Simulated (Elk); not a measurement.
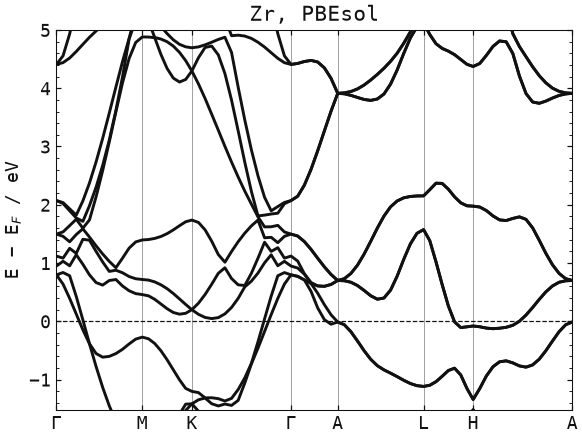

Band structure. Energies are counted from the Fermi level. The path runs straight from each named point to the next.

What lattice type does the k path imply?

Answer. A hexagonal (primitive) lattice: the path Γ–M–K–Γ–A–L–H–A runs through the special points of its Brillouin zone.

System: hcp Zr, space group P6_3/mmc, 2 atoms in the cell; a = 3.232 Å, c = 5.147 Å (hexagonal axes).

Method: PBEsol, all-electron APW+lo, no spin polarisation, no spin-orbit coupling, 7×7×4 k mesh, Fermi-Dirac smearing of 0.05 eV (Elk).

Does this material conduct, going by its bands?

Answer. A metal: 4 bands cross the Fermi level along this path.

Which levels at H lie nearest to the Fermi level?

Answer. At H the nearest levels lie 0.08 eV below and 1.98 eV above the Fermi level.

The k mesh is thin for a metal, so its Fermi level is uncertain.

Cost: the PBEsol band structure behind this (2 atoms in its input) took 18 s on 2 threads of Arm Neoverse V1. Command: `OMP_NUM_THREADS=2 elk`. The host was shared, so the time is rough.
